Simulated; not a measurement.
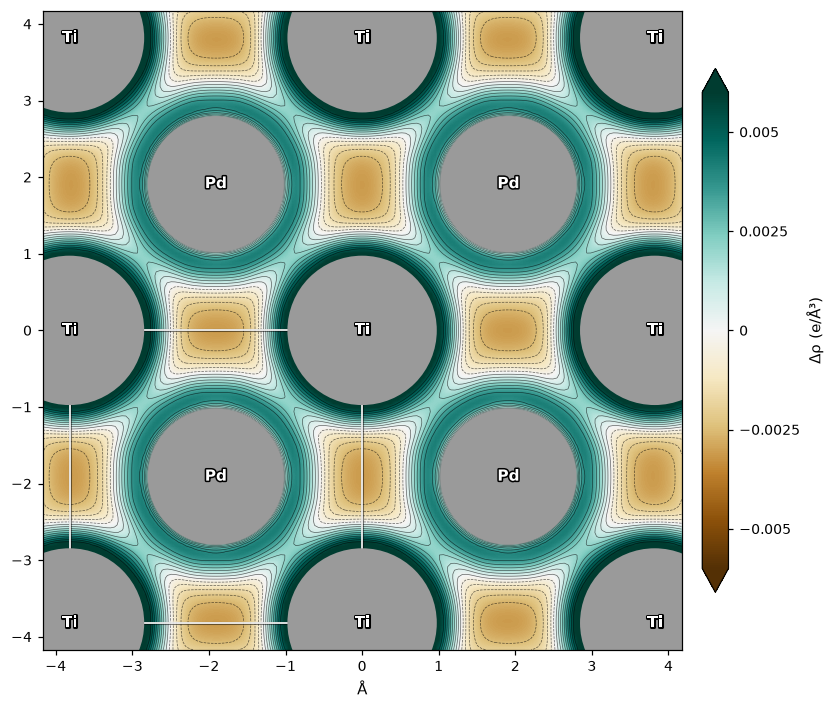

TiPd3: difference of two self-consistent densities at the same geometry, ρ(LDA) − ρ(PBE), on the (001) plane of the conventional cell. Grey discs cover the cores, where the PAW densities can't be compared. Cores are masked to 1.0 Å (Ti) and 0.9 Å (Pd).

Space group Pm-3m.

Both runs: unnamed code, scalar-relativistic, plane waves and PAW, same cutoff, k-points and PAW files (made with PBE).

Question: What differs between the two levels of theory?

Answer: Against PBE, and outside the masked cores, the largest gain lies at the edge of the masked core of Ti, and the largest loss, 0.003 e/Å³, lies 1.9 Å from a titanium nucleus and 1.9 Å from a palladium one. Bader charges are Ti +1.48 and Pd −0.49 e with PBE and Ti +1.43 and Pd −0.48 e with LDA. Among metals such charges hang on how the charge between the atoms is shared out. At this volume the pressure is 18 GPa with PBE and 2 GPa with LDA.

Time and hardware: of two timed runs behind this (inputs of 4 atoms), the shorter took 35 s of wall time and the longer 37 s, on one thread of Arm Neoverse N1. The hosts were shared, so the times are rough. The program was a development build.
